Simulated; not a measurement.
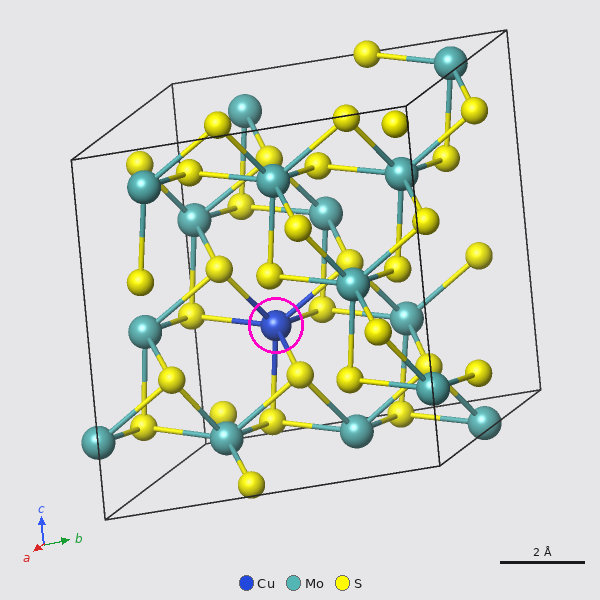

Shown here is a ball-and-stick view of the crystal, taken slightly off an axis. Thin lines show the supercell, with boundary atoms drawn in all their periodic places. The host is MoS2, in a cell of 39 sites, and the cell is neutral. A ring marks the defect's site.

Describe the defect.

Answer. Copper on a molybdenum site (a substitutional impurity). It is bonded to six S in a trigonal prismatic arrangement at about 2.4 Å. Some metal-metal contacts may not be counted.

Electronic-structure method: DFT PBE, scalar-relativistic, plane waves, PAW. Parameters: plane-wave cutoff 420 eV, the zone sampled with 2×2×2 points, Gaussian smearing of 0.01 eV, collinear spins.

Does the defect carry a magnetic moment?

Answer. Yes, a net moment of 5.0 μB per cell in this solution.

The atoms were relaxed in the host's cell with the program, DFT PBE, scalar-relativistic, plane waves, PAW.

Time and hardware: the PBE relaxation behind this (39 atoms in its input) took 10 min on 4 threads of AMD EPYC (Zen 3), with a peak memory of 3.5 GiB. The machine was shared, and the program was a development build.
